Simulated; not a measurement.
**Single-point calculation of Ti2Co (part 2 of 2)**

Continued. System: Ti2Co (Fd-3m, 6 atoms in the cell). Method: DFT, r2SCAN, dispersion d3bjatm, plane waves, PAW, spin-polarised; cutoff 500 eV, 8×8×8 k-mesh, Gaussian smearing of 0.05 eV, collinear spins. The structure derives from an entry of the Crystallography Open Database.

Geometry of the input (Å; fractional positions):
```
0.0000  3.5747  3.5747
3.5747  0.0000  3.5747
3.5747  3.5747  0.0000
Ti 0.1250  0.1250  0.1250
Ti 0.6250  0.1250  0.1250
Ti 0.1250  0.1250  0.6250
Ti 0.1250  0.6250  0.1250
Co 0.5000  0.5000  0.5000
Co 0.7500  0.7500  0.7500
```

```
at 4 of the mixer's solves, the last at iteration 16, it left a direction of its history that read negative out of its fit and stepped the other way along it
this state was not tested for a lower state beside it, because the mixer in use, unlike msr1, does not test its closes by its own steps (another_mixer; see scf.mixing.algorithm and scf.lower_state_search)
SCF converged after 31 iterations
Magnetization: 4.8858 μB (43.4429 up, 38.5571 down)
Absolute magnetization: 6.1415 μB (∫|ρ↑−ρ↓|, with the PAW one-centre terms)
Spin contamination: 0.6196 ħ² per cell (⟨S²⟩ above its minimum at these occupations)
Per-site moments (μB) at R_I (Å): [(0.37839788412998787, 1.042666182374997), (0.37839788412998765, 1.042666182374997), (0.3783978841299876, 1.042666182374997), (0.37839788412998765, 1.042666182374997), (1.7822556254236663, 1.2226344735116543), (1.7822556254236668, 1.2226344735116543)]
Free energy (F): -20278.853636 eV
Harris-Foulkes:  -20278.853636 eV  (|F-HF|=3.11e-9)
Internal energy: -20278.846016 eV  (E = F + TS)
E sigma→0 (E₀):  -20278.849826 eV
Entropy (-TS):   -0.007620 eV (-1.270 meV/atom)
Fermi energy:    14.177139 eV
--- Per-component energies (eV) ---
  E_band       = -1302.682487
  E_kinetic    = 2003.549407
  E_local      = -9838.440047  (includes V_loc(G=0)·N_el)
  E_nonlocal   = 949.125082
  E_hartree    = 4123.931441
  E_xc         = -685.738243
  E_vxc        = -990.174318  (∫ρ·V_xc dr)
  E_paw        = -7278.685544  (= ΣΔE_a)
  E_vpaw       = -1741.078946  (= ΣTr[D̂ρ^β])
  E_aug_tail   = 0.000466  (compensation charges beyond the density's cutoff)
  E_vtau       = 66.466079  (kinetic-family band-sum trace: ∫τ·v_τ [+ j·A + Jᵃ·Aᵃ] dr)
  E_ewald      = -9549.761103
  E_disp       = -1.223234  (pairwise vdW)
  E_core_change = -1.604241  (= ΣΔE_core)
  E_smearing   = -0.007620  (= −TS)
  E_closure    = 0.000000  (closes the sum)
  Σ components = -20278.853636   (vs F -20278.853636, Δ=0.00e0)
--- Forces (eV/Å), atoms counted from 1 ---
  atom   1  Ti     0.00000000     0.00000000     0.00000000
  atom   2  Ti     0.00000000    -0.00000000    -0.00000000
  atom   3  Ti     0.00000000    -0.00000000    -0.00000000
  atom   4  Ti     0.00000000    -0.00000000     0.00000000
  atom   5  Co     0.00000000     0.00000000    -0.00000000
  atom   6  Co     0.00000000     0.00000000    -0.00000000
  max |Σ_I F_I| component: 4.92e-18 eV/Å
--- Stress (GPa, compression-positive) ---
       -2.403848       0.000000      -0.000000
       -0.000000      -2.403848       0.000000
        0.000000      -0.000000      -2.403848
  P = ⅓ Tr σ = -2.4038 GPa (-24.038 kbar)
--- Band table (eV; the first three rows and the last of 58) ---
  k-point 0 ↑: bands = ["-85.6784", "-85.6770", "-47.4649", "-47.4649", "-47.4649", "-47.4579", "-47.4579", "-47.4579", "-44.8957", "-44.4894", "-44.4894", "-44.4894", "-21.3603", "-20.3892", "-20.3892", "-20.3892", "-20.0844", "-20.0844", "-19.3990", "-19.3990", "-19.3990", "-19.2554", "-19.2554", "-19.2554", "7.4768", "10.1477", "10.8098", "10.8098", "10.8098", "11.4857", "11.4857", "11.4857", "11.5461", "11.5461", "12.0848", "12.0848", "12.0848", "12.0953", "12.0953", "13.1128", "13.1128", "13.1128", "13.4262", "13.4262", "17.1389", "17.4821", "17.4821", "17.4821", "17.5562", "17.5562", "17.5562"]
  k-point 1 ↑: bands = ["-85.6784", "-85.6771", "-47.4649", "-47.4649", "-47.4648", "-47.4580", "-47.4578", "-47.4578", "-44.8846", "-44.5014", "-44.4895", "-44.4895", "-21.3141", "-20.3782", "-20.3681", "-20.3681", "-20.0740", "-20.0740", "-19.4255", "-19.4255", "-19.3990", "-19.3229", "-19.2638", "-19.2638", "7.6457", "10.2600", "10.8312", "10.8312", "10.8495", "11.3125", "11.4397", "11.4397", "11.5548", "11.5548", "12.0982", "12.0982", "12.1641", "12.2367", "12.2367", "13.0156", "13.1782", "13.1782", "13.4701", "13.4701", "16.6920", "16.8570", "16.8570", "16.9616", "17.4957", "17.4957", "17.5371"]
  k-point 2 ↑: bands = ["-85.6783", "-85.6772", "-47.4651", "-47.4651", "-47.4646", "-47.4583", "-47.4576", "-47.4576", "-44.8543", "-44.5335", "-44.4896", "-44.4896", "-21.1943", "-20.3363", "-20.3184", "-20.3184", "-20.0342", "-20.0342", "-19.5108", "-19.5108", "-19.5092", "-19.3988", "-19.2764", "-19.2764", "8.1325", "10.4510", "10.8556", "10.8938", "10.8938", "11.1995", "11.3502", "11.3502", "11.5784", "11.5784", "12.0912", "12.0912", "12.1745", "12.6009", "12.6009", "12.8038", "13.2950", "13.2950", "13.7111", "13.7111", "15.6523", "16.0510", "16.0510", "16.1949", "17.1985", "17.1985", "17.4914"]
  k-point 28 ↓: bands = ["-82.8490", "-82.8490", "-44.6822", "-44.6822", "-44.6754", "-44.6754", "-44.6695", "-44.6695", "-44.2103", "-44.2103", "-44.0131", "-44.0131", "-19.9639", "-19.9639", "-19.6680", "-19.6680", "-19.4115", "-19.4115", "-19.3990", "-19.3990", "-19.1356", "-19.1356", "-18.8436", "-18.8436", "10.3225", "10.3225", "11.3453", "11.3453", "12.6820", "12.6820", "12.7921", "12.7921", "13.3518", "13.3518", "13.4559", "13.4559", "13.5048", "13.5048", "14.4772", "14.4772", "14.4889", "14.4889", "15.4732", "15.4732", "15.8011", "15.8011", "16.0512", "16.0512", "16.7798", "16.7798", "16.9041"]
```

**File v_z.tsv**
```
# z_ang	v_es[eV]	v_tot_up[eV]	v_tot_dn[eV]
# format = dft-planar-average/11
# xc	r2scan
# density_cutoff_ev	2000
# datasets	Ti=:simpson_from_first_knot:soft:shift=0	Co=:simpson_from_first_knot:soft:shift=0
# lattice	0.000000000	3.574673106	3.574673106
# lattice	3.574673106	0.000000000	3.574673106
# lattice	3.574673106	3.574673106	0.000000000
# sites	6
# site	22	0.893668276	0.893668276	0.893668276
# site	22	0.893668276	2.681004829	2.681004829
# site	22	2.681004829	2.681004829	0.893668276
# site	22	2.681004829	0.893668276	2.681004829
# site	27	3.574673106	3.574673106	3.574673106
# site	27	5.362009659	5.362009659	5.362009659
0.000000	5.703484e0	-6.897793e0	-7.042858e0
0.126384	4.309074e0	-8.966837e0	-8.960527e0
0.252768	3.168203e0	-1.052241e1	-1.043669e1
0.379151	2.335105e0	-1.162684e1	-1.134920e1
0.505535	1.829681e0	-1.236459e1	-1.183548e1
0.631919	1.660006e0	-1.262946e1	-1.201204e1
0.758303	1.829681e0	-1.236459e1	-1.183548e1
0.884686	2.335105e0	-1.162684e1	-1.134920e1
1.011070	3.168203e0	-1.052241e1	-1.043669e1
1.137454	4.309074e0	-8.966837e0	-8.960527e0
1.263838	5.703484e0	-6.897793e0	-7.042858e0
1.390222	7.214464e0	-4.671254e0	-4.905192e0
1.516605	8.636851e0	-2.663023e0	-2.889931e0
1.642989	9.758520e0	-1.124236e0	-1.396094e0
1.769373	1.040815e1	-3.632309e-1	-7.201359e-1
1.895757	1.051121e1	-4.508223e-1	-8.038486e-1
2.022140	1.016903e1	-1.094546e0	-1.309879e0
2.148524	9.559421e0	-1.982159e0	-2.236656e0
2.274908	8.816700e0	-3.045503e0	-3.399869e0
2.401292	8.067048e0	-4.206630e0	-4.322725e0
2.527676	7.408595e0	-5.162366e0	-5.150084e0
2.654059	6.877400e0	-5.793343e0	-5.910078e0
2.780443	6.451775e0	-6.214679e0	-6.359385e0
2.906827	6.114051e0	-6.453001e0	-6.701451e0
3.033211	5.883059e0	-6.597494e0	-6.935710e0
3.159594	5.799593e0	-6.670442e0	-6.975339e0
3.285978	5.883059e0	-6.597494e0	-6.935710e0
3.412362	6.114051e0	-6.453001e0	-6.701451e0
3.538746	6.451775e0	-6.214679e0	-6.359385e0
3.665130	6.877400e0	-5.793343e0	-5.910078e0
3.791513	7.408595e0	-5.162366e0	-5.150084e0
3.917897	8.067048e0	-4.206630e0	-4.322725e0
4.044281	8.816700e0	-3.045503e0	-3.399869e0
4.170665	9.559421e0	-1.982159e0	-2.236656e0
4.297049	1.016903e1	-1.094546e0	-1.309879e0
4.423432	1.051121e1	-4.508223e-1	-8.038486e-1
4.549816	1.040815e1	-3.632309e-1	-7.201359e-1
4.676200	9.758520e0	-1.124236e0	-1.396094e0
4.802584	8.636851e0	-2.663023e0	-2.889931e0
4.928967	7.214464e0	-4.671254e0	-4.905192e0
```

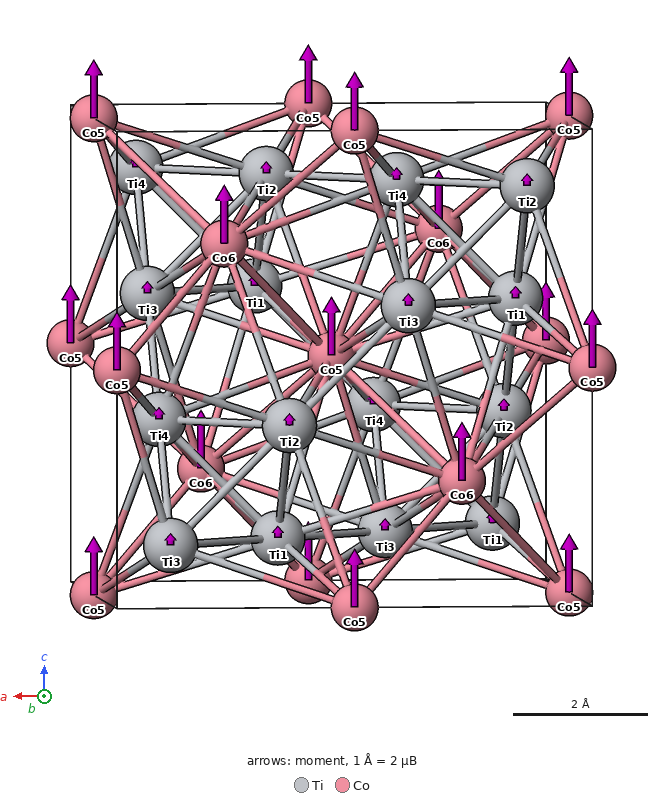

Fig. 1: Magnetic moments of the sites as pink arrows (ball-and-stick view of the cell 4 times as large as that of the calculation, set on its symmetry axes, seen at an oblique angle; atoms are numbered from 1 in the order of the input); small moments hardly show. The run is collinear, so the axis drawn is arbitrary. Site moments: Co5, Co6 (1.78 μB); all 4 Ti atoms (0.38 μB). They are counted near the atoms and needn't add up to the moment of the cell.

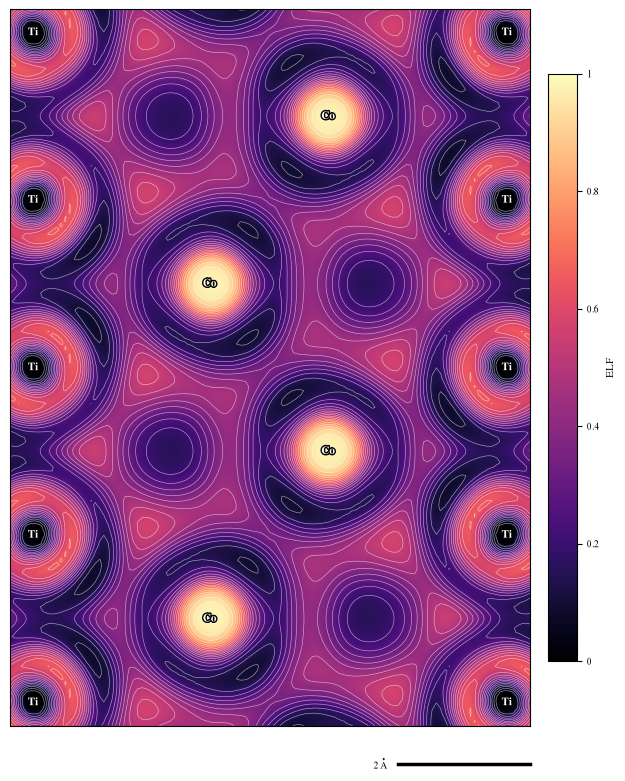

Fig. 2: ELF on the (101) plane of the conventional cell. Atoms in the plane: Ti and Co. Ti–Ti (2.53 Å): the ELF is about 0.20 at the midpoint (no localised pair between them). Ti–Co (2.96 Å): the ELF is about 0.35 at the midpoint, as expected for metallic bonding. Co–Co (3.10 Å): the ELF is about 0.35 at the midpoint, which marks nearly free electrons, as in a simple metal. 5. The strong features right at Ti and Co lie inside the PAW spheres (semicore, d or f shells) and say nothing about bonding. The fields are those of the smooth PAW valence density.

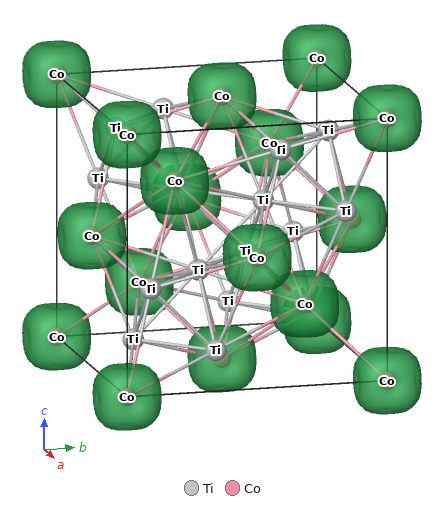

Fig. 3: Isosurfaces of the spin density at +0.05 (green) and −0.05 e/Å³ (red), seen slightly off an axis. Sticks mark near contacts. The outline is the cell set on symmetry axes. The cell of the calculation (6 atoms) carries 4.9 μB net. Only one sign reaches the isovalue.

Timing: the run behind this (6 atoms in its input) took 39 s on 4 threads of Arm Neoverse V1, with a peak memory of 0.91 GiB. Launch command: `dft run input.yaml --threads 4 --pin off --max-ram 7168MiB --backend cpu --events-out ev --progress --plain --runs-dir out`. The host was shared with other jobs. The program was a development build.
